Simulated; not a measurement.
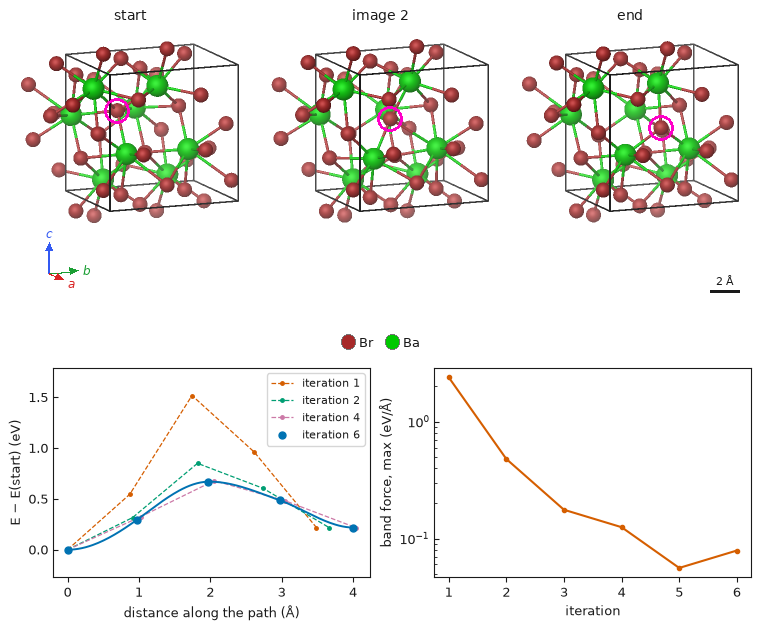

NEB run on a defect cell of composition Ba8Br15 with a Br vacancy (23 atoms in the cell). Images are numbered from 0 (start) to 4 (end). The plot follows the band through its iterations. A ball-and-stick model of the simulation cell (origin moved), seen slightly off an axis. The moving atom is ringed, with any periodic copies. Bonds to atoms that aren't drawn are left out.

Level of theory: DFT, PAW plane waves, PBE. Settings: plane-wave cutoff 420 eV; k-point mesh 2 × 2 × 2; Gaussian smearing 0.1 eV; 3 movable images; climbing image; force threshold 0.1 eV/Å; iteration limit 40.

Question: Did the band converge, and can the barrier be trusted?

Answer: The run is converged, with reservations. The band converged in 6 iterations. The largest component of the band force went from 2.4 to 0.079 eV/Å. The climbing image converged on the top of the path. Its curvatures weren't checked. The force threshold of 0.1 eV/Å is loose, so the barrier is approximate. The first iteration put the highest image at 1.52 eV. Forward barrier 0.67 eV, backward barrier 0.45 eV, with image 2 at the top; the reaction energy is +0.22 eV.

Limits of the set-up: the cell has an odd number of electrons but was run without spin polarisation; the k-point mesh is coarse for a cell with partly filled bands; the periodic images lie only 8.2 Å apart, so the values are limited by the cell's size.

The run took 6.2 min on 4 threads of Arm Neoverse V2, on a shared host, peak memory 3.8 GiB.
